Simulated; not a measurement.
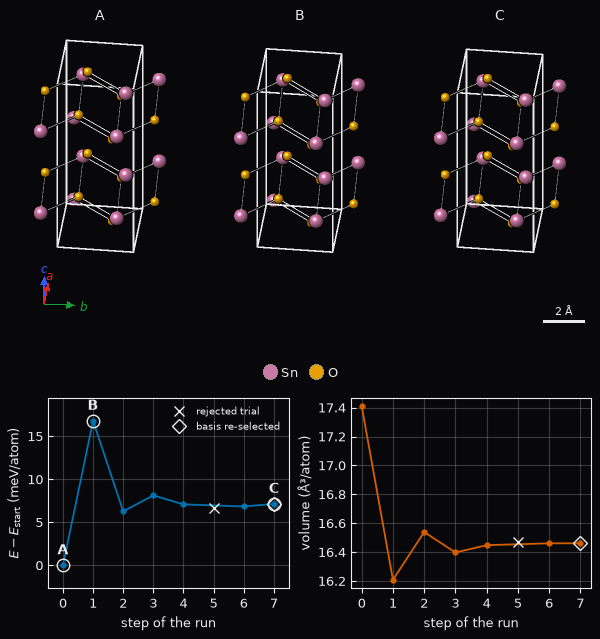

Frames of a relaxation of crystalline SnO (set up in Cmce), marked on the history of the run. A ball-and-stick model of the cell of the calculation, seen from a free direction.

Case: relaxed at 3 GPa.

These are results of an electronic-structure code, DFT r2SCAN, scalar-relativistic, plane waves, PAW, not measurements. Settings: plane-wave cutoff 500 eV; k-point mesh 10 × 10 × 4; occupations gaussian; smearing width 0.02 eV; target pressure 3 GPa; no spin polarisation; cell and atoms relaxed; force threshold 0.008 eV/Å; at most 50 steps.

### Describe the path.

The largest moves relative to the cell, 0.071 Å, are those of Sn atoms. O stays in place. Cell: a = b 3.772 → 3.773 Å (0.0 %), c 9.789 → 9.252 Å (−5.5 %). Volume −5.4 %. Near-neighbour distances that change, for instance: O–Sn 2.202 → 2.207 Å. The space group stays P4/nmm (No. 129). The energy rises by 7.1 meV per atom in 5 accepted moves (7 points after the start). With the target pressure of 3 GPa, the enthalpy E + pV changes by −10.6 meV per atom. The largest force component goes from 0.42 to 0.0063 eV/Å. Pressure: 2.92 GPa at the start and 3.03 GPa at the end. The line search rejected the trial step at point 5 of the run, counted from 0. The SCF was repeated once at an unchanged geometry on a basis and grid sized afresh for the cell, which shifted the energy by 0.3 meV per atom at most. Cost: 5.5 min on 2 threads of Arm Neoverse V1, with other jobs on the host, peak memory 1 GiB. Energy changes below include the shifts from bases selected anew. From step 0 to 1: Sn atoms move most (0.10 Å), volume −6.9 %, energy +16.8 meV per atom. From step 1 to 7: Sn atoms move most (0.03 Å), volume +1.6 %, energy −9.7 meV per atom.

```csv
step,"E − E(0), meV/atom","largest force component, eV/Å","pressure, GPa","volume, Å³/atom",note
0,0.00,0.4237,2.92,17.409,
1,16.80,0.4979,2.72,16.209,
2,6.28,0.1124,2.78,16.539,
3,8.13,0.0611,3.02,16.398,
4,7.09,0.0055,3.05,16.448,
5,6.71,0.0195,3.02,16.471,rejected
6,6.85,0.0062,3.03,16.461,
7,7.14,0.0063,3.03,16.461,"same geometry, new basis"
```

Limits of the set-up: without a dispersion correction the spacing of layers or molecules that only dispersion holds together is unreliable.
